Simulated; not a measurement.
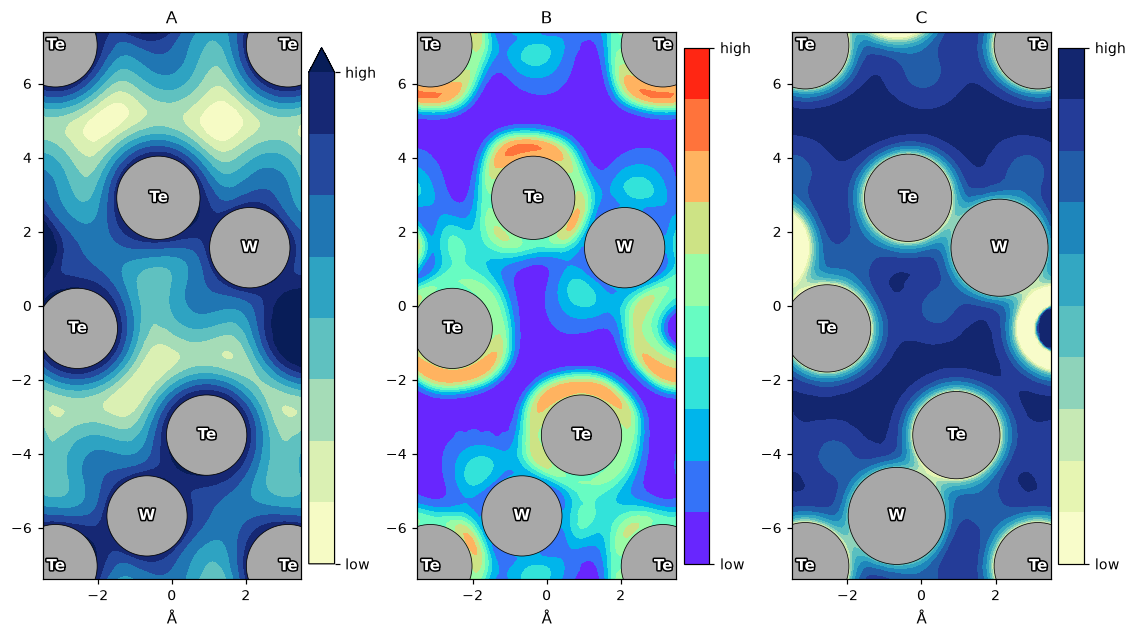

Te$_{2}$W: 3 fields on the (100) plane of the conventional cell, with unlabelled colour scales. Grey discs cover the atomic cores.

Space group Pmn2₁; computed pressure about 3 GPa in this cell.

These are results of DFT, PBE, plane-wave PAW, default files, scalar-relativistic, frozen cores, not measurements.

Question: The panels show electron localisation function, electrostatic potential energy of an electron and valence pseudo-density in some order. Assign them.

Answer: Panel A: valence pseudo-density. Panel B: electron localisation function. Panel C: electrostatic potential energy of an electron (low next to the atoms, rising into the space between them). From the grid: Te–W (2.71 Å): ρ is about 0.45 e/Å³ halfway; the ELF is about 0.45 at the midpoint. Te–W (2.82 Å): the density is about 0.42 e/Å³ at the midpoint; the ELF peaks at about 0.75 between the atoms.

The run behind this (12 atoms in its input) took 74 s (wall time) on 4 threads of Intel Xeon Platinum 8259CL (Skylake/Cascade Lake), with a peak memory of 1.8 GiB. The host was shared, and the program was a development build.
